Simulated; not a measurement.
System: TaRu (space group P4/mmm).

How it was computed, with an electronic-structure code: plane-wave DFT, no spin polarisation; energies at scaled volumes of the given cell, shape and fractions fixed, counted from the fit's minimum, third-order Birch-Murnaghan fit. All runs: no spin polarisation.

k mesh 9×9×8; occupations Fermi–Dirac; smearing width 0.05 eV; potentials built-in PAW.

Settings that differ: PBEsol: density cutoff 1680 eV, wave cutoff 420 eV; LDA: density cutoff 1680 eV, wave cutoff 420 eV; r2SCAN: density cutoff 2000 eV, wave cutoff 500 eV.

Predict the pressure against volume, with one curve for each functional. The cases: PBEsol; LDA; r2SCAN.

The fitted equilibrium volumes, smallest first, are LDA 15.179, PBEsol 15.492, r2SCAN 15.724 Å³/atom. The fitted bulk moduli, smallest first, are r2SCAN 269.7, PBEsol 273.6, LDA 288.0 GPa. For PBEsol, the pressure falls from 12.77 GPa at volume 14.85 Å³/atom to −17.96 GPa at 16.74 Å³/atom, and changes sign near 15.49 Å³/atom. For LDA, the pressure falls from 6.69 GPa at volume 14.85 Å³/atom to −22.82 GPa at 16.74 Å³/atom, and changes sign near 15.18 Å³/atom.

PBEsol:
```json
{"volume (Å³/atom)": "14.85", "pressure (GPa)": "12.77"}
{"volume (Å³/atom)": "15.16", "pressure (GPa)": "6.17"}
{"volume (Å³/atom)": "15.48", "pressure (GPa)": "0.25"}
{"volume (Å³/atom)": "15.79", "pressure (GPa)": "-5.06"}
{"volume (Å³/atom)": "16.11", "pressure (GPa)": "-9.83"}
{"volume (Å³/atom)": "16.43", "pressure (GPa)": "-14.12"}
{"volume (Å³/atom)": "16.74", "pressure (GPa)": "-17.96"}
```

LDA:
```json
{"volume (Å³/atom)": "14.85", "pressure (GPa)": "6.69"}
{"volume (Å³/atom)": "15.16", "pressure (GPa)": "0.33"}
{"volume (Å³/atom)": "15.48", "pressure (GPa)": "-5.38"}
{"volume (Å³/atom)": "15.79", "pressure (GPa)": "-10.49"}
{"volume (Å³/atom)": "16.11", "pressure (GPa)": "-15.07"}
{"volume (Å³/atom)": "16.43", "pressure (GPa)": "-19.16"}
{"volume (Å³/atom)": "16.74", "pressure (GPa)": "-22.82"}
```

r2SCAN:
```json
{"volume (Å³/atom)": "14.85", "pressure (GPa)": "17.44"}
{"volume (Å³/atom)": "15.16", "pressure (GPa)": "10.59"}
{"volume (Å³/atom)": "15.48", "pressure (GPa)": "4.39"}
{"volume (Å³/atom)": "15.79", "pressure (GPa)": "-1.19"}
{"volume (Å³/atom)": "16.11", "pressure (GPa)": "-6.23"}
{"volume (Å³/atom)": "16.43", "pressure (GPa)": "-10.75"}
{"volume (Å³/atom)": "16.74", "pressure (GPa)": "-14.82"}
```

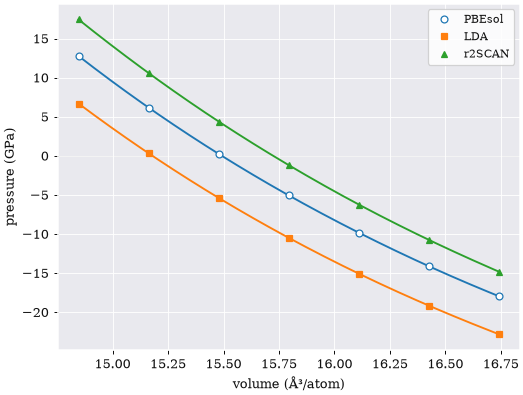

Caveats: the atomic fractions, and in a volume scan the shape, are frozen while scaling, which makes layered, chain and framework solids too stiff.

Wall time of the runs with 2 atoms in the input: LDA single point (7 runs), 6.8 to 8.8 s each; PBEsol single point (7 runs), 6.1 to 10 s each; r2SCAN single point (7 runs), 15 to 24 s each; LDA equation of state, 53 s; PBEsol equation of state, 56 s; r2SCAN equation of state, 2.2 min. They ran on 2 threads of Intel Xeon at 2.5 GHz (Skylake/Cascade Lake). The times give a sense of scale, and aren't a controlled comparison. The hosts were shared, and the program was a development build.
